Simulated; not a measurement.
**A series of single points on Mo**

System: Mo (Immm, 2 atoms in the cell).
Method: DFT PBEsol, scalar-relativistic, plane waves, PAW, no spin polarisation.

The 8 runs differ only in the geometry, by a shift of atoms along one path in a fixed cell. The shift s is measured from run 5: Mo1 moves along the Cartesian direction (0.00, 0.00, −1.00), and Mo2 with it in fixed proportion. The structure derives from a Materials Project entry.

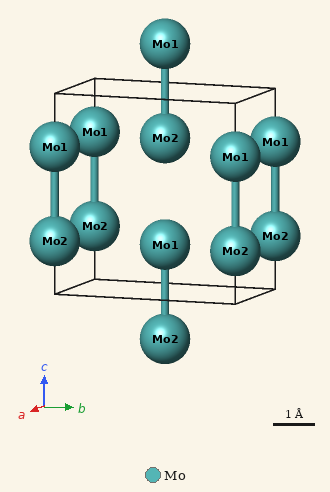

Figure 1. The structure of run 5 (ball-and-stick view of the cell 2 times as large as that of the calculation, set on its symmetry axes, seen slightly off an axis; atoms are numbered from 1 in the order of the input). An atom can appear more than once, as a periodic image.

## Input of run 5
```yaml
crystal:
  lattice:
    - [2.7423354246, 0.0, 0.0]
    - [1.3711677123, -2.3749321434, -2.4920710754]
    - [1.3711677123, 2.3749321434, -2.4920710754]
  atoms:
    - { symbol: Mo, position: [0.7349522751, 0.2650477249, 0.2650477249] }
    - { symbol: Mo, position: [0.2650477249, 0.7349522751, 0.7349522751] }
basis:
  ecutwfc: 420
kpoints:
  mp_grid: { grid: [24, 24, 24] }
hamiltonian:
  xc: pbesol
scf:
  occupations: { method: gaussian, width: 0.15 }
output:
  forces: true
  stress: true
  eigenvalues: true
```

Command:
```bash
dft run input.yaml --threads 2 --pin off --max-ram 5120MiB --backend cpu --events-out ev --progress --plain --runs-dir out
```

Run 2 differs from it as follows:
```diff
-    - { symbol: Mo, position: [0.7349522751, 0.2650477249, 0.2650477249] }
-    - { symbol: Mo, position: [0.2650477249, 0.7349522751, 0.7349522751] }
+    - { symbol: Mo, position: [0.7700636332, 0.2299363668, 0.2299363668] }
+    - { symbol: Mo, position: [0.2299363668, 0.7700636332, 0.7700636332] }
```

## Results, with one run withheld

| run | shift s of Mo1 (Å) | free energy per atom, from the lowest run given (meV) | pressure (GPa) | force along the path (eV/Å) |
| --- | --- | --- | --- | --- |
| 1 | −0.2750 | 357.90 | 15.87 | 7.838 |
| 2 | −0.1750 | ? | ? | ? |
| 3 | −0.0500 | 0.00 | 0.51 | −0.891 |
| 4 | −0.0250 | 16.50 | 1.30 | −1.748 |
| 5 | 0.0000 | 43.79 | 2.59 | −2.623 |
| 6 | 0.0500 | 131.98 | 6.55 | −4.456 |
| 7 | 0.0750 | 193.70 | 9.17 | −5.430 |
| 8 | 0.1000 | 268.27 | 12.27 | −6.535 |

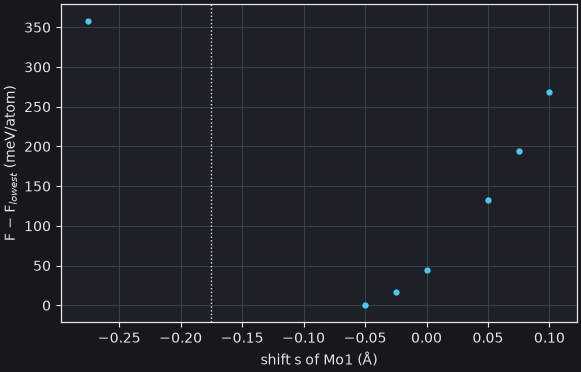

Figure 2. Free energy per atom of the runs given; the dotted line marks run 2.

What should run 2 give?

A cubic polynomial in the coordinate, fitted to the 7 runs given, misses them by at most 0.48 meV per atom. With x = s + 0.0179, it reads F = 22.715 + 986.47 x + 9157.9 x² + 973.63 x³ (meV per atom). At run 2 it gives 89.99 meV per atom, and the run itself gives 82.16. The slope of the fit gives a force −dF/ds of 3.638 eV/Å along the path (summed over the atoms that move), and the printed forces give 3.521 eV/Å. The fit has its minimum at s = −0.0722 Å. The fit misses that run by 7.83 meV per atom.

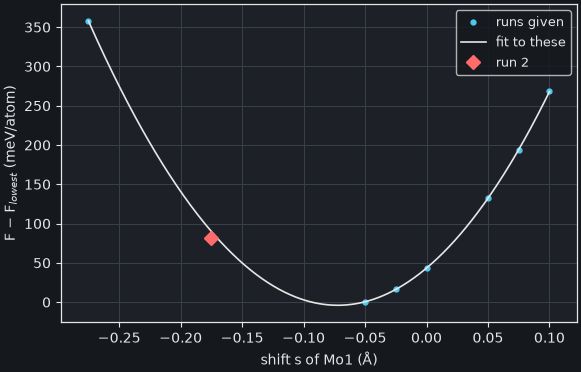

Figure 3. The fit and the withheld run.

## Output, shortened to warnings, some set-up lines, iterations and results (run 2)
```
Basis set: ecut = 420 eV, 639 PW (Γ), exchange–correlation on 40×50×50 points (8 copies of the dense FFT grid, shifted against one another)
Symmetry: 8 space group operations
k-points: 1963 of 13824
Initial density: superposition of atomic densities (neutral atoms: chi_scale 0, normalization atom), corrected by the library's trained network
[...]
SCF iter   1: F=—  HF=-9792.978585 eV  |F-HF|=—  |Δ(HF+E_count)|=         —  Δρ=1.43e-2  dr2=4.01e-2  ethr=1.77e-3  ⟨swp⟩=5.1  Hψ=161029  notcnv=0
SCF iter   2: F=—  HF=-9792.966968 eV  |F-HF|=—  |Δ(HF+E_count)|=   1.16e-2  Δρ=7.15e-3  dr2=1.06e-2  ethr=1.43e-4  ⟨swp⟩=1.0  Hψ=51183  notcnv=0
SCF iter   3: F=—  HF=-9792.963501 eV  |F-HF|=—  |Δ(HF+E_count)|=   3.47e-3  Δρ=8.34e-4  dr2=1.28e-4  ethr=3.79e-5  ⟨swp⟩=2.9  Hψ=64570  notcnv=0
SCF iter   4: F=—  HF=-9792.963487 eV  |F-HF|=—  |Δ(HF+E_count)|=   1.43e-5  Δρ=1.27e-4  dr2=4.52e-6  ethr=4.56e-7  ⟨swp⟩=2.5  Hψ=56944  notcnv=0
SCF iter   5: F=—  HF=-9792.963486 eV  |F-HF|=—  |Δ(HF+E_count)|=   1.44e-6  Δρ=3.04e-5  dr2=1.99e-7  ethr=1.61e-8  ⟨swp⟩=2.5  Hψ=56412  notcnv=0
SCF iter   6: F=-9792.963486 eV  HF=-9792.963486 eV  |F-HF|=1.97e-9  |Δ(HF+E_count)|=   1.56e-8  Δρ=5.04e-6  dr2=6.45e-9  ethr=3.57e-10  ⟨swp⟩=5.0  Hψ=138641  notcnv=0
SCF 1 converged in 6 iterations: F = -9792.963486 eV  dr2 = 6.45e-9
SCF converged after 6 iterations
Free energy (F): -9792.963486 eV
Harris-Foulkes:  -9792.963486 eV  (|F-HF|=1.97e-9)
Internal energy: -9792.938676 eV  (E = F + TS)
E sigma→0 (E₀):  -9792.951081 eV
Entropy (-TS):   -0.024809 eV (-12.405 meV/atom)
Fermi energy:    19.728879 eV
--- Per-component energies (eV) ---
  E_band       = -134.440323
  E_kinetic    = 886.899229
  E_local      = -1721.102841  (includes V_loc(G=0)·N_el)
  E_nonlocal   = 293.998096
  E_hartree    = 577.791494
  E_xc         = -364.769707
  E_vxc        = -456.942290  (∫ρ·V_xc dr)
  E_paw        = -6289.465661  (= ΣΔE_a)
  E_vpaw       = -292.876851  (= ΣTr[D̂ρ^β])
  E_aug_tail   = 0.000078  (compensation charges beyond the density's cutoff)
  E_ewald      = -3176.707963
  E_core_change = 0.418599  (= ΣΔE_core)
  E_smearing   = -0.024809  (= −TS)
  E_closure    = -0.000000  (closes the sum)
  Σ components = -9792.963486   (vs F -9792.963486, Δ=0.00e0)
--- Forces (eV/Å), atoms counted from 1 ---
  atom   1  Mo     0.00000000     0.00000000    -1.76068177
  atom   2  Mo     0.00000000     0.00000000     1.76068177
  max |Σ_I F_I| component: 0.00e0 eV/Å
--- Stress (GPa, compression-positive) ---
        2.886895       0.000000       0.000000
        0.000000       2.989085       0.000000
        0.000000       0.000000       7.161981
  P = ⅓ Tr σ = 4.3460 GPa (43.460 kbar)
```

Cost: 8 timed runs behind this (PBEsol single point; inputs of 2 atoms) took 11 to 12 s of wall time each (median 11 s), on 2 threads of Intel Xeon 6975P-C (Granite Rapids). The hosts were shared with other jobs. The program was a development build.
